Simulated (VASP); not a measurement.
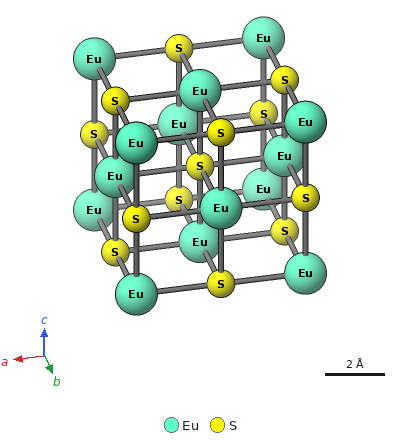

Fig. 1: The input geometry (ball-and-stick view of the cell 4 times as large as that of the calculation, set on its symmetry axes, seen at an oblique angle).

**Efg calculation of EuS (part 1 of 2)**

EuS (Fm-3m, 2 atoms in the cell), computed with Kohn-Sham DFT of a periodic cell, PBEsol, DFT+U, VASP PAW PBE potentials, recommended, spin-polarised (VASP 6.6.1).

The structure derives from an entry of the Crystallography Open Database.

INCAR
```
PREC     = Accurate       # precision mode
ENCUT    = 300            # plane-wave cutoff, eV
EDIFF    = 1E-7           # SCF threshold, eV
ISMEAR   = -1             # smearing method
SIGMA    = 0.05           # smearing width, eV
LREAL    = F              # projectors in reciprocal space
LASPH    = T              # aspherical terms in the spheres
NELM     = 150            # most SCF steps
ALGO     = Normal         # electronic algorithm
ISIF     = 2              # what is computed and relaxed
LWAVE    = F              # write WAVECAR
LCHARG   = F              # write CHGCAR
ISPIN    = 2              # spin polarisation
MAGMOM   = 7 0            # initial moments
LORBIT   = 11             # projections on sites
LMAXMIX  = 6              # l up to which the mixer works
LDAU     = T              # DFT+U
LDAUTYPE = 2            
LDAUL    = 3 -1           # shell
LDAUU    = 6 0            # U, eV
LDAUJ    = 0 0          
LDAUPRINT= 1            
GGA      = PS             # functional
LEFG     = T
```

KPOINTS
```
regular mesh
0
Gamma
  10 10 10
```

POSCAR
```
EuS
1.0
    0.0000000000      2.9785000000      2.9785000000
    2.9785000000      0.0000000000      2.9785000000
    2.9785000000      2.9785000000      0.0000000000
Eu S
1 1
Direct
    0.0000000000      0.0000000000      0.0000000000
    0.5000000000      0.5000000000      0.5000000000
```

Command:
```bash
cat potpaw_PBE.64/Eu/POTCAR potpaw_PBE.64/S/POTCAR > POTCAR
mpirun -np 1 vasp_std > vasp.out
```

OSZICAR
```
N       E                     dE             d eps       ncg     rms          rms(c)
DAV:   1     0.134216012401E+03    0.13422E+03   -0.68556E+03  3959   0.172E+03
DAV:   2     0.533231603680E+01   -0.12888E+03   -0.11500E+03  4278   0.221E+02
DAV:   3    -0.115650444971E+02   -0.16897E+02   -0.16706E+02  4227   0.892E+01
DAV:   4    -0.136764156132E+02   -0.21114E+01   -0.21059E+01  6097   0.262E+01
DAV:   5    -0.137596536501E+02   -0.83238E-01   -0.83209E-01  5980   0.579E+00    0.315E+01
DAV:   6    -0.194100757260E+02   -0.56504E+01   -0.33137E+00  5742   0.245E+01    0.197E+01
DAV:   7    -0.195408691993E+02   -0.13079E+00   -0.28582E+00  5015   0.469E+01    0.110E+01
DAV:   8    -0.195821036234E+02   -0.41234E-01   -0.23539E-01  5977   0.334E+00    0.557E+00
DAV:   9    -0.195900111217E+02   -0.79075E-02   -0.25254E-02  6716   0.156E+00    0.268E+00
DAV:  10    -0.195954029370E+02   -0.53918E-02   -0.65911E-03  6371   0.625E-01    0.810E-01
DAV:  11    -0.195962560016E+02   -0.85306E-03   -0.10825E-03  5918   0.229E-01    0.304E-01
DAV:  12    -0.195963349573E+02   -0.78956E-04   -0.19309E-04  5971   0.137E-01    0.184E-01
DAV:  13    -0.195963683114E+02   -0.33354E-04   -0.66110E-05  5550   0.983E-02    0.121E-01
DAV:  14    -0.195963788687E+02   -0.10557E-04   -0.11924E-05  6147   0.276E-02    0.458E-02
DAV:  15    -0.195963830714E+02   -0.42027E-05   -0.49278E-06  5038   0.185E-02    0.178E-02
DAV:  16    -0.195963830503E+02    0.21046E-07   -0.64328E-07  5984   0.789E-03
   1 F= -.19596383E+02 E0= -.19596186E+02  d E =-.394949E-03  mag=     7.0000
```

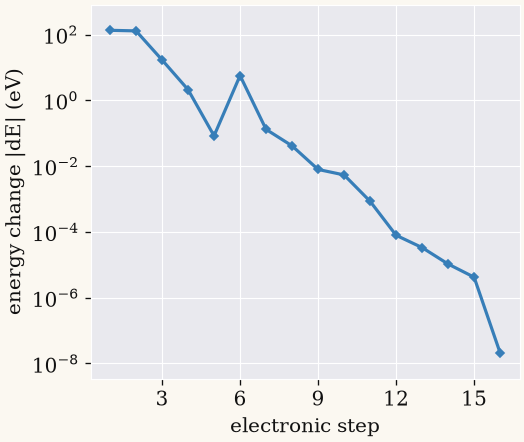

Fig. 2: Convergence of the self-consistent field: energy change |dE| against the electronic step. It takes 16 electronic steps. The density is held fixed in the first few steps, and dE rises again when its update begins.

Parts of OUTCAR
```
PREC = Accurate
   ENCUT = 300
   EDIFF = 1E-7
   ISMEAR = -1
   LREAL = F
   LASPH = T
   NELM = 150
   ISIF = 2
   ISPIN = 2
   LORBIT = 11
   GGA = PS

 ion  position               nearest neighbor table
   1  0.000  0.000  0.000-   2 2.98   2 2.98   2 2.98   2 2.98   2 2.98   2 2.98
   2  0.500  0.500  0.500-   1 2.98   1 2.98   1 2.98   1 2.98   1 2.98   1 2.98

  LATTYP: Found a face centered cubic cell.
 ALAT       =     5.9570000000

  Lattice vectors:

 A1 = (   0.0000000000,   2.9785000000,   2.9785000000)
 A2 = (   2.9785000000,   0.0000000000,   2.9785000000)
 A3 = (   2.9785000000,   2.9785000000,   0.0000000000)

Analysis of symmetry for initial positions (statically):
=====================================================================
 Subroutine PRICEL returns:
 Original cell was already a primitive cell.

 Routine SETGRP: Setting up the symmetry group for a
 face centered cubic supercell.

 Subroutine GETGRP returns: Found 48 space group operations
 (whereof 48 operations were pure point group operations)
 out of a pool of 48 trial point group operations.

The static configuration has the point symmetry O_h .

Analysis of symmetry for dynamics (positions and initial velocities):
=====================================================================
 Subroutine PRICEL returns:
 Original cell was already a primitive cell.

 Routine SETGRP: Setting up the symmetry group for a
 face centered cubic supercell.

 Subroutine GETGRP returns: Found 48 space group operations
 (whereof 48 operations were pure point group operations)
 out of a pool of 48 trial point group operations.

The dynamic configuration has the point symmetry O_h .

Analysis of structural, dynamic, and magnetic symmetry:
=====================================================================
 Subroutine PRICEL returns:
 Original cell was already a primitive cell.

 Routine SETGRP: Setting up the symmetry group for a
 face centered cubic supercell.

 Subroutine GETGRP returns: Found 48 space group operations
 (whereof 48 operations were pure point group operations)
 out of a pool of 48 trial point group operations.

The overall configuration has the point symmetry O_h .

 Subroutine INISYM returns: Found 48 space group operations
 (whereof 48 operations are pure point group operations),
 and found     1 'primitive' translations

----------------------------------------------------------------------------------------

                                     Primitive cell

  volume of cell :      52.8473

  direct lattice vectors                    reciprocal lattice vectors
     0.000000000  2.978500000  2.978500000    -0.167869733  0.167869733  0.167869733
     2.978500000  0.000000000  2.978500000     0.167869733 -0.167869733  0.167869733
     2.978500000  2.978500000  0.000000000     0.167869733  0.167869733 -0.167869733

  length of vectors
     4.212235096  4.212235096  4.212235096     0.290758907  0.290758907  0.290758907

  position of ions in fractional coordinates (direct lattice)
     0.000000000  0.000000000  0.000000000
     0.500000000  0.500000000  0.500000000

  ion indices of the primitive-cell ions
   primitive index   ion index
                 1           1
                 2           2

----------------------------------------------------------------------------------------

 KPOINTS: regular mesh

Automatic generation of k-mesh.
 Grid dimensions read from file:
 generate k-points for:   10   10   10

 Generating k-lattice:

  Cartesian coordinates                     Fractional coordinates (reciprocal lattice)
    -0.016786973  0.016786973  0.016786973     0.100000000  0.000000000  0.000000000
     0.016786973 -0.016786973  0.016786973     0.000000000  0.100000000  0.000000000
     0.016786973  0.016786973 -0.016786973     0.000000000  0.000000000  0.100000000

  Length of vectors
     0.029075891  0.029075891  0.029075891

  Shift w.r.t. Gamma in fractional coordinates (k-lattice)
     0.000000000  0.000000000  0.000000000

 Subroutine IBZKPT returns following result:
 ===========================================

 Found     47 irreducible k-points:

 Following reciprocal coordinates:
            Coordinates               Weight
  0.000000  0.000000  0.000000      1.000000
  0.100000  0.000000  0.000000      8.000000
  0.200000  0.000000  0.000000      8.000000
  0.300000  0.000000  0.000000      8.000000
  0.400000  0.000000  0.000000      8.000000
  0.500000  0.000000  0.000000      4.000000
  0.100000  0.100000  0.000000      6.000000
  0.200000  0.100000  0.000000     24.000000
  0.300000  0.100000  0.000000     24.000000
  0.400000  0.100000  0.000000     24.000000
  0.500000  0.100000  0.000000     24.000000
 -0.400000  0.100000  0.000000     24.000000
 -0.300000  0.100000  0.000000     24.000000
 -0.200000  0.100000  0.000000     24.000000
 -0.100000  0.100000  0.000000     12.000000
  0.200000  0.200000  0.000000      6.000000
  0.300000  0.200000  0.000000     24.000000
  0.400000  0.200000  0.000000     24.000000
  0.500000  0.200000  0.000000     24.000000
 -0.400000  0.200000  0.000000     24.000000
 -0.300000  0.200000  0.000000     24.000000
 -0.200000  0.200000  0.000000     12.000000
  0.300000  0.300000  0.000000      6.000000
  0.400000  0.300000  0.000000     24.000000
 [... further k-points ...]
   k-points           NKPTS =     47   k-points in BZ     NKDIM =     47   number of bands    NBANDS=     19
   number of dos      NEDOS =    301   number of ions     NIONS =      2
   total plane-waves  NPLWV =  13824
   dimension x,y,z NGX =    24 NGY =   24 NGZ =   24
   dimension x,y,z NGXF=    48 NGYF=   48 NGZF=   48
   ions per type =               1   1
   NGX,Y,Z   is equivalent  to a cutoff of   9.47,  9.47,  9.47 a.u.
   NGXF,Y,Z  is equivalent  to a cutoff of  18.94, 18.94, 18.94 a.u.
 SYSTEM =  unknown system
   PREC   = accura    normal or accurate (medium, high low for compatibility)
   ISTART =      0    job   : 0-new  1-cont  2-samecut
   ICHARG =      2    charge: 1-file 2-atom 10-const
   ISPIN  =      2    spin polarized calculation?
   LNONCOLLINEAR =      F non collinear calculations
   LSORBIT =      F    spin-orbit coupling
   LASPH  =      T    aspherical Exc in radial PAW
   ENCUT  =  300.0 eV  22.05 Ry    4.70 a.u.   5.95  5.95  5.95*2*pi/ulx,y,z
   NELM   =    150;   NELMIN=  2; NELMDL= -5     # of ELM steps
   EDIFF  = 0.1E-06   stopping-criterion for ELM
   LREAL  =      F    real-space projection
   EDIFFG = 0.1E-05   stopping-criterion for IOM
   NSW    =      0    number of steps for IOM
   IBRION =     -1    ionic relax: 0-MD 1-quasi-New 2-CG
   NFREE  =      0    steps in history (QN), initial steepest desc. (CG)
   ISIF   =      2    stress and relaxation
   ISYM   =      2    0-nonsym 1-usesym 2-fastsym
   POTIM  = 0.5000    time-step for ionic-motion
   TEBEG  =    0.0;   TEEND  =   0.0 temperature during run
   PSTRESS=    0.0 pullay stress
   NELECT =      23.0000    total number of electrons
   NUPDOWN=      -1.0000    fix difference up-down
   EMIN   =  10.00;   EMAX   =-10.00  energy-range for DOS
   EFERMI =   0.00;   METHOD = LEGACY
   ISMEAR =    -1;   SIGMA  =   0.05  broadening in eV -4-tet -1-fermi 0-gaus
   EFERMI_NEDOS =   21; number of points for ismear=-14 and -15
   IALGO  =     38    algorithm
   IMIX   =      4    mixing-type and parameters
     AMIX     =   0.40;   BMIX     =  1.00
     AMIX_MAG =   1.60;   BMIX_MAG =  1.00
  volume/ion in A,a.u.               =      26.42       178.32
  Fermi-wavevector in a.u.,A,eV,Ry     =   1.240633  2.344456 20.941667  1.539169
  Thomas-Fermi vector in A             =   2.375065
   LORBIT       =     11    0 simple, 1 ext, 2 COOP (PROOUT), +10 PAW based schemes
 LDA+U is selected, type is set to LDAUTYPE =  2
   angular momentum for each species LDAUL =     3   -1
   U (eV)           for each species LDAUU =   6.0  0.0
   J (eV)           for each species LDAUJ =   0.0  0.0
   GGA     = PS    functional components
   LHFCALC =     F    Hartree Fock is set to
   AEXX    =    0.0000 exact exchange contribution
   IVDW    =     0    specifies the selected vdW correction
   LEPSILON=     F    determine dielectric tensor
   LRPA    =     F    only Hartree local field effects (RPA)
 spin polarized calculation
  energy-cutoff  :      300.00
  volume of cell :       52.85
 maximum number of plane-waves:       636
   NGX = 11   NGY = 11   NGZ = 11

atom =   1  type =  1  l = 3

 onsite density matrix

spin component  1

  0.9720  0.0000 -0.0016  0.0000  0.0000 -0.0000  0.0000
  0.0000  0.9733 -0.0000  0.0000  0.0000 -0.0000  0.0000
 -0.0016 -0.0000  0.9728  0.0000 -0.0000 -0.0000 -0.0000
  0.0000  0.0000  0.0000  0.9708 -0.0000  0.0000 -0.0000
  0.0000  0.0000 -0.0000 -0.0000  0.9728 -0.0000  0.0016
 -0.0000 -0.0000 -0.0000  0.0000 -0.0000  0.9741  0.0000
  0.0000  0.0000 -0.0000 -0.0000  0.0016  0.0000  0.9720

spin component  2

  0.0020 -0.0000  0.0009  0.0000 -0.0000 -0.0000 -0.0000
 -0.0000  0.0001  0.0000 -0.0000 -0.0000  0.0000 -0.0000
  0.0009  0.0000  0.0015  0.0000  0.0000  0.0000  0.0000
  0.0000 -0.0000  0.0000  0.0027  0.0000 -0.0000  0.0000
 -0.0000 -0.0000  0.0000  0.0000  0.0015  0.0000 -0.0009
 -0.0000  0.0000  0.0000 -0.0000  0.0000  0.0008 -0.0000
 -0.0000 -0.0000  0.0000  0.0000 -0.0009 -0.0000  0.0020

 occupancies and eigenvectors
```

Time and hardware: the VASP run behind this (2 atoms in its input) took 64 s of wall time on one MPI rank of Intel Xeon Platinum 8259CL (Skylake/Cascade Lake). The host was shared with other jobs, which can slow a run.
